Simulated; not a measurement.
# Single-point calculation of TaC

The run: single-point calculation of TaC (2 atoms in the cell). Method and program: DFT, PBEsol, plane waves, PAW.

The structure derives from an entry of the Crystallography Open Database. The run did not end well.

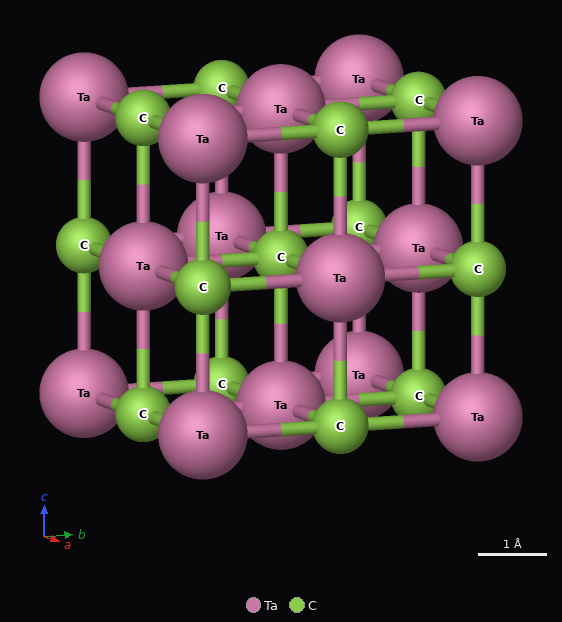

The structure as given in the input (ball-and-stick view of the cell 4 times as large as that of the calculation, set on its symmetry axes, seen slightly off an axis). Near neighbours in the crystal (not all of them lie inside the picture): Ta has 6 C at 2.21 Å; C has 6 Ta at 2.21 Å.

Outcome:

- outcome: stopped at the time limit
- space group (tolerance 0.01 Å): Fm-3m (225)
- hardware: 1 thread of AMD EPYC (Zen 5), 64 GiB of memory available, shared host
- wall time: 48 s
- peak memory: 1.3 GiB

Settings chosen away from the usual ones: scf.lower_state_search set to full; scf.mixing.algorithm set to anderson; scf.mixing.beta set to 0.05. The run was cut off by its time limit, so the output is incomplete. Results for this metal are sensitive to the k-point mesh.

Input file:
```yaml
crystal:
  lattice:
    - [0.0, 2.2138779826, 2.2138779826]
    - [2.2138779826, 0.0, 2.2138779826]
    - [2.2138779826, 2.2138779826, 0.0]
  atoms:
    - { symbol: Ta, position: [0.0, 0.0, 0.0] }
    - { symbol: C, position: [0.5, 0.5, 0.5] }
basis:
  ecutwfc: 420
kpoints:
  mp_grid: { grid: [16, 16, 16] }
hamiltonian:
  xc: pbesol
scf:
  occupations: { method: fermi_dirac, width: 0.15 }
  lower_state_search: full
  mixing: { algorithm: anderson, beta: 0.05 }
output:
  forces: true
  eigenvalues: true
  stress: true
```

Launched with:
```bash
dft run input.yaml --threads 1 --pin off --max-ram 3072MiB --backend cpu --events-out ev --progress --plain --runs-dir out
```

The program's output:
```
the run goes by scf.lower_state_search full: where its kind and settings allow, a search for a lower-energy state can add stability tests and further SCF calculations, which can take many times as long as the SCF (see the manual's entry of the key); standard usually adds fewer, off none
Engine: dft, x86_64-unknown-linux-gnu
Pseudopotentials: kind: paw
Pseudopotential: Ta, paw, valence charge 13, recommended cutoff 420 eV (normal), Ta.paw
Pseudopotential: C, paw, valence charge 4, recommended cutoff 420 eV (normal), C.paw
Functional definition: PBEsol
  exchange = pbesol_x
  correlation = pbesol_c
Crystal: 2 atoms, lattice volume = 21.702 Å³
Basis set: ecut = 420 eV, 411 PW (Γ), exchange–correlation on 48×48×48 points (8 copies of the dense FFT grid, shifted against one another)
Bands: 13, of which v1, the nominal top of the filled ones, is band 9 counted from 1 (8 counted from 0)
Symmetry: 48 space group operations
Space group: Fm-3m (ITA 225), of the structure as read, at distance tolerance 2.8e-5 Å
k-points: 145 of 4096
Non-local potential: Ta, projectors of the file, l = 0: 3, l = 1: 2, l = 2: 2, l = 3: 1
Non-local potential: C, projectors of the file, l = 0: 2, l = 1: 2, l = 2: 1
PAW form: soft (Blöchl's): semilocal exchange-correlation on the pseudo side does not see the compensation charge
PAW frozen core: Ta, regenerated for the run's functional, and the local potential with it (the file was generated under x = pbe(κ = 0.804, μ = 0.2195149727645171), c = pbe(β = 0.06672455060314922))
PAW frozen core: C, regenerated for the run's functional, and the local potential with it (the file was generated under x = pbe(κ = 0.804, μ = 0.2195149727645171), c = pbe(β = 0.06672455060314922))
PAW one-centre angular grid: Ta, 590 points (default); XC on 64 Gauss nodes
PAW one-centre angular grid: C, 110 points (default); XC on 64 Gauss nodes
Initial density: superposition of atomic densities (neutral atoms: chi_scale 0, normalization atom), corrected by the library's trained network
Initial wavefunctions: pseudopotential atomic-orbital guess
Functional: x = pbesol(κ = 0.804, μ = 0.12345679012345678), c = pbesol(β = 0.046)
SCF iter   1: F=—  HF=-10054.570746 eV  |F-HF|=—  |Δ(HF+E_count)|=         —  Δρ=9.15e-3  dr2=2.18e-2  ethr=1.77e-3  ⟨swp⟩=5.2  Hψ=22174  notcnv=0  defer=93
automatic band count: the SCF goes on with 17 bands, as 13 were too few: the levels above may hold too much charge
preconditioner: auto → none  [metal: Δε(μ)=0.055 eV  Ē_g=14.835 eV  σ=0.150 eV  W_gap=0.09  n_scr=8 (ndim 8)  ℏωp=23.9 eV  f_vac=0.000  D(μ)=0.58/eV (n_scr^D=0)  sad-step TF]
SCF iter   2: F=—  HF=-10054.569605 eV  |F-HF|=—  |Δ(HF+E_count)|=   1.14e-3  Δρ=8.32e-3  dr2=1.79e-2  ethr=1.28e-4  ⟨swp⟩=1.0  Hψ=3625  notcnv=0  defer=93  κ⁻¹=1.0e0(r=1)
SCF iter   3: F=—  HF=-10054.565377 eV  |F-HF|=—  |Δ(HF+E_count)|=   4.23e-3  Δρ=1.88e-3  dr2=6.25e-4  ethr=1.05e-4  ⟨swp⟩=1.2  Hψ=2337  notcnv=0  defer=93  κ⁻¹=3.2e-5(r=2)
SCF iter   4: F=—  HF=-10054.565197 eV  |F-HF|=—  |Δ(HF+E_count)|=   1.80e-4  Δρ=1.21e-3  dr2=1.18e-4  ethr=3.68e-6  ⟨swp⟩=1.2  Hψ=2324  notcnv=0  defer=93  κ⁻¹=1.9e-5(r=3)
SCF iter   5: F=—  HF=-10054.565443 eV  |F-HF|=—  |Δ(HF+E_count)|=   2.46e-4  Δρ=1.73e-3  dr2=7.16e-4  ethr=6.94e-7  ⟨swp⟩=2.1  Hψ=3027  notcnv=0  defer=93  κ⁻¹=5.4e-7(r=4)
SCF iter   6: F=—  HF=-10054.565338 eV  |F-HF|=—  |Δ(HF+E_count)|=   1.05e-4  Δρ=1.07e-3  dr2=2.60e-4  ethr=6.94e-7  ⟨swp⟩=1.8  Hψ=2611  notcnv=0  defer=93  κ⁻¹=4.7e-8(r=5)
SCF iter   7: F=—  HF=-10054.565286 eV  |F-HF|=—  |Δ(HF+E_count)|=   5.21e-5  Δρ=5.61e-5  dr2=8.54e-7  ethr=6.94e-7  ⟨swp⟩=2.0  Hψ=2886  notcnv=0  defer=93  κ⁻¹=2.0e-9(r=6)
SCF iter   8: F=—  HF=-10054.565288 eV  |F-HF|=—  |Δ(HF+E_count)|=   1.47e-6  Δρ=4.87e-5  dr2=5.33e-7  ethr=5.02e-9  ⟨swp⟩=2.6  Hψ=3433  notcnv=0  defer=94  κ⁻¹=9.6e-11(r=7)
SCF iter   9: F=—  HF=-10054.565287 eV  |F-HF|=—  |Δ(HF+E_count)|=   1.01e-7  Δρ=2.53e-5  dr2=1.35e-7  ethr=3.14e-9  ⟨swp⟩=1.0  Hψ=2284  notcnv=0  defer=94  κ⁻¹=4.9e-11(r=7)
SCF iter  10: F=-10054.565287 eV  HF=-10054.565287 eV  |F-HF|=2.36e-11  |Δ(HF+E_count)|=   3.37e-8  Δρ=7.45e-7  dr2=4.93e-11  ethr=5.88e-10  ⟨swp⟩=7.9  Hψ=7948  notcnv=0
SCF 1 converged in 10 iterations: F = -10054.565287 eV  dr2 = 4.93e-11
  greatest PAW one-centre occupation: 1.000 electrons in one spin orbital (limit 2), on the Ta atom at site 0 (counted from 0), in its partial waves of l = 0
Bands: 17, of which v1, the nominal top of the filled ones, is band 9 counted from 1 (8 counted from 0)
Symmetry: 1 space group operations
k-points: 2052 of 4096 (time reversal used)
Initial density: read from a saved state, or passed on in memory by an earlier SCF of this step, an earlier step, the calling program or the single point that the run made first
iter 1 solved again at ethr=4.28e-8 eV; its pass at ethr=3.10e-3 eV (dr2=7.28e-6 eV) is discarded
SCF iter   1: F=—  HF=-10054.565287 eV  |F-HF|=—  |Δ(HF+E_count)|=         —  Δρ=7.83e-7  dr2=5.56e-11  ethr=4.28e-8  ⟨swp⟩=3.3  Hψ=270468  notcnv=0
eigensolver tolerance schedule: the retry pair's looser diagonalisation over-reported the residual by 130959.10 of it (diagonalisation noise at an unbounded share of the residual, at the tolerance the schedule requests for it); recorded, not acted on — ethr = c·dr2/N_el stays at c = 1.0e-1
preconditioner: auto → none  [metal: Δε(μ)=0.069 eV  Ē_g=14.865 eV  σ=0.150 eV  W_gap=0.11  n_scr=8 (ndim 8)  ℏωp=23.9 eV  f_vac=0.000  D(μ)=0.57/eV (n_scr^D=0)]
SCF iter   2: F=-10054.565287 eV  HF=-10054.565287 eV  |F-HF|=2.00e-11  |Δ(HF+E_count)|=   5.41e-9  Δρ=6.98e-7  dr2=4.29e-11  ethr=1.00e-12  ⟨swp⟩=3.1  Hψ=70904  notcnv=0
SCF 2 converged in 2 iterations: F = -10054.565287 eV  dr2 = 4.29e-11
Step cancelled. What follows is not a result of the run: it is the report of the last solve that finished, which converged after 2 SCF iterations.
Free energy (F): -10054.565287 eV
Harris-Foulkes:  -10054.565287 eV  (|F-HF|=2.00e-11)
Internal energy: -10054.521540 eV  (E = F + TS)
E sigma→0 (E₀):  -10054.543414 eV
Entropy (-TS):   -0.043748 eV (-21.874 meV/atom)
Fermi energy:    20.260021 eV
--- Per-component energies (eV) ---
  E_band       = -59.693578
  E_kinetic    = 458.107863
  E_local      = -543.504365  (includes V_loc(G=0)·N_el)
  E_nonlocal   = 44.011055
  E_hartree    = 185.000343
  E_xc         = -266.721480
  E_vxc        = -265.791616  (∫ρ·V_xc dr)
  E_paw        = -8368.136062  (= ΣΔE_a)
  E_vpaw       = -122.517374  (= ΣTr[D̂ρ^β])
  E_aug_tail   = 0.000220  (compensation charges beyond the density's cutoff)
  E_ewald      = -1563.513861
  E_core_change = 0.234747  (= ΣΔE_core)
  E_smearing   = -0.043748  (= −TS)
  E_closure    = 0.000000  (closes the sum)
  Σ components = -10054.565287   (vs F -10054.565287, Δ=0.00e0)
End of that report.
Error: SIGTERM received: cancelled by the caller after 12 completed passes of a stability check
```
